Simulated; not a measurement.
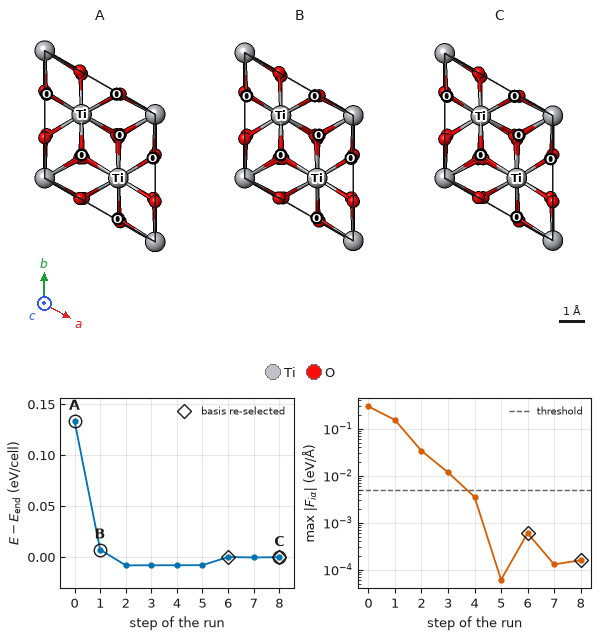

Frames of a relaxation of solid Ti2O3 (set up in R-3c), marked on the history of the run. A ball-and-stick model of the conventional cell (3 times the calculation's cell), seen along the c axis. Lengths and directions refer to the drawn axes.

Level of theory: DFT PBEsol, scalar-relativistic, plane waves, PAW. (plane-wave cutoff 420 eV; k-point mesh 12 × 12 × 12; occupations gaussian; smearing width 0.1 eV; no spin polarisation; cell and atoms relaxed; force threshold 0.005 eV/Å; at most 80 steps)

What happens along the run?

The largest moves relative to the cell, 0.026 Å, are those of O atoms. By element the largest moves are O 0.026 Å, Ti 0.006 Å. Cell: a = b 5.149 → 5.040 Å (−2.1 %), c 13.642 → 13.875 Å (+1.7 %). Volume −2.6 %. Near-neighbour distances that change, for instance: Ti–Ti 2.990 → 2.929 Å, Ti–Ti 2.592 → 2.647 Å, O–Ti 2.084 → 2.055 Å, O–Ti 2.013 → 1.999 Å. Bond angles that change, for instance: Ti–O–Ti 76.9° → 80.2°. The space group stays R-3c (No. 167). The energy falls by 0.134 eV per cell of the calculation in 6 accepted moves (8 points after the start). Largest force component: 0.3 eV/Å at the start, 0.00016 eV/Å at the end. Pressure: −6.49 GPa at the start and 0.00 GPa at the end. At 2 points the geometry stayed and the basis and grid were re-selected for the new cell (energy shift of 8.0 meV per cell of the calculation at most each time). The run took 2.3 min on 4 threads of Arm Neoverse V2, on a shared host, peak memory 1 GiB. Energy changes below include the shifts from bases selected anew. From step 0 to 1: volume −1.8 %, energy −0.126 eV per cell of the calculation. From step 1 to 8: volume −0.8 %, energy −7.4 meV per cell of the calculation.
